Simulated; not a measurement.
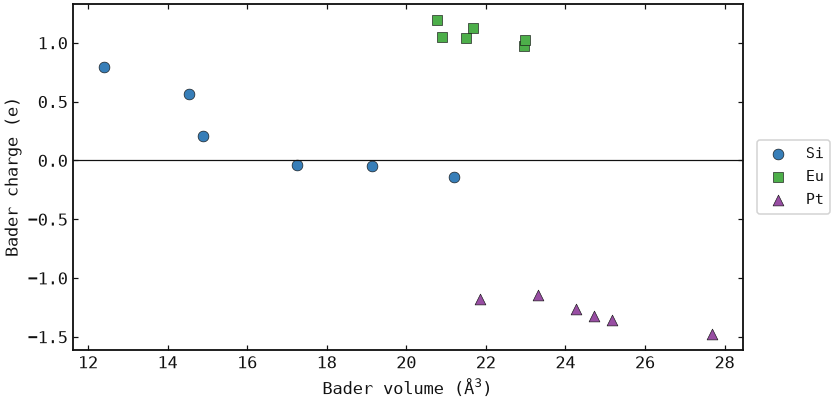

Bader charges of the atoms (positive: electrons lost), against the volumes of their basins.

This input was run:

```
crystal:
  lattice:
    - [7.2252088018, 0.0, 0.0]
    - [0.0, 7.2252088018, 0.0]
    - [0.0, 0.0, 7.2252088018]
  atoms:
    - { symbol: Eu, position: [0.7678248555, 0.8975451209, 0.5068114386], spin: 7.4 }
    - { symbol: Eu, position: [0.9583438707, 0.4847270124, 0.2446515675], spin: 7.28 }
    - { symbol: Eu, position: [0.4309372107, 0.1936284509, 0.6297752817], spin: 7.3 }
    - { symbol: Eu, position: [0.9532279762, 0.4769152477, 0.7148878845], spin: 7.27 }
    - { symbol: Eu, position: [0.4609228681, 0.6151544046, 0.2445244364], spin: 7.28 }
    - { symbol: Eu, position: [0.4812319304, 0.1207249204, 0.1659063441], spin: 7.38 }
    - { symbol: Pt, position: [0.1703602862, 0.7653650283, 0.9820347748] }
    - { symbol: Pt, position: [0.2452831078, 0.8143039814, 0.5978892906] }
    - { symbol: Pt, position: [0.0673600531, 0.1499383444, 0.4506727481] }
    - { symbol: Pt, position: [0.6225702116, 0.4565646027, 0.9251154066] }
    - { symbol: Pt, position: [0.0949729562, 0.1482338828, 0.0784143988] }
    - { symbol: Pt, position: [0.7325502318, 0.0764312802, 0.871799241] }
    - { symbol: Si, position: [0.1251803724, 0.8687628512, 0.2911323007] }
    - { symbol: Si, position: [0.0677090329, 0.0634204462, 0.7657440808] }
    - { symbol: Si, position: [0.4965481512, 0.8253586786, 0.8553274113] }
    - { symbol: Si, position: [0.2694890137, 0.4220650318, 0.9431591389] }
    - { symbol: Si, position: [0.8004855236, 0.7756799712, 1.0202018221] }
    - { symbol: Si, position: [0.4775005553, 0.5793285601, 0.6401578016] }
basis:
  ecutwfc: 420
kpoints:
  mp_grid: { grid: [2, 2, 2] }
hamiltonian:
  xc: pbesol
scf:
  occupations: { method: gaussian, width: 0.05 }
  lower_state_search: "off"
  n_extra_bands: 126
output:
  forces: true
  stress: true
  eigenvalues: true
  populations: true
  dos: { projected: true, de: 0.05 }
  bader: true
  write_density: true
  write_potential: true
  elf: true
  volumetric_format: npy
magnetization:
  spin_polarized: true
checkpoint:
  read: start.run
  write: ck
  compress: false
  write_wavefunctions: false
  write_every: 100000
```

Command:
```bash
dft run input.yaml --threads 8 --pin off --max-ram 14336MiB --backend cpu --events-out ev --progress --plain --runs-dir out
```

Which way does charge flow, and how much?

The Bader charges are Eu from +0.98 to +1.20 e, Si from −0.14 to +0.79 e and Pt from −1.48 to −1.15 e. Summed over the cell, Eu gives up most (6.4 e) and Pt takes most (7.7 e).

Which atoms take the most room?

Pt has the largest basins, 24.5 Å³ on average, and Si the smallest, 16.6 Å³.

Are all Si atoms alike?

The charges of the Si atoms differ by up to 0.94 e, so they sit on unlike sites.

The run may have settled in a state above the lowest, so this need not be the ground state. The atoms aren't at rest in this cell (largest force 1.2 eV/Å), so the relaxed material can differ. Spin-orbit coupling is left out, which matters for Pt and Eu.

Timing: the PBEsol single point behind this (18 atoms in its input) took 86 s of wall time on 8 threads of Arm Neoverse V1, with a peak memory of 3.3 GiB. The host was shared with other jobs. The program was a development build.
